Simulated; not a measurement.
Here is a crystal structure:

```cif
data_structure
_symmetry_space_group_name_H-M 'P -3 m 1'
_symmetry_Int_Tables_number 164
_cell_length_a 3.5396
_cell_length_b 3.5396
_cell_length_c 5.5856
_cell_angle_alpha 90.000
_cell_angle_beta 90.000
_cell_angle_gamma 120.000
_cell_volume 60.60
loop_
_atom_site_label
_atom_site_type_symbol
_atom_site_symmetry_multiplicity
_atom_site_Wyckoff_symbol
_atom_site_fract_x
_atom_site_fract_y
_atom_site_fract_z
_atom_site_occupancy
Hf1 Hf 1 a 0.00000 0.00000 0.00000 1
S1 S 2 d 0.66667 0.33333 0.74034 1
```

> What would you see if this were drawn?

Its composition is HfS₂. The symmetry is that of P-3m1 (No. 164), on a primitive hexagonal lattice. Prototype: cadmium iodide (CdI₂, 1T) type. One cell contains 1 Hf, 2 S, 3 atoms in all. Hf is linked to six S in an octahedral arrangement at 2.51 Å. S is linked to three Hf in a trigonal pyramidal arrangement at 2.51 Å. Some metal-metal contacts may not be counted. The contacts within bonding distance build HfS2 layers parallel to (001).

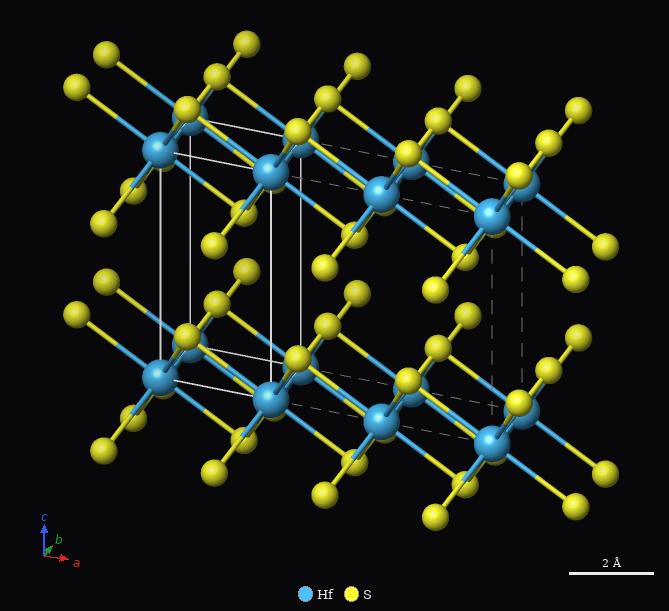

Drawn in the ball-and-stick manner and seen slightly off an axis. One conventional unit cell is drawn solid; the view covers 3×1×1 cells. Some atoms of the next cells are drawn as well. Colours: hafnium blue, sulfur yellow.

Origin of the cell: a structure listed in the Materials Project. The cell was then strained or its atoms displaced on purpose. It was run through an electronic-structure code as a DFT input.

The LDA phonon run behind this took 15 min of wall time on one thread of Intel Xeon at 2.5 GHz (Skylake/Cascade Lake), with a peak memory of 1.8 GiB. Command: `dft run input.yaml --threads 1 --pin off --max-ram 3072MiB --backend cpu --events-out ev --progress --plain --runs-dir out`. The host was shared, so the time is rough. The program was a development build.
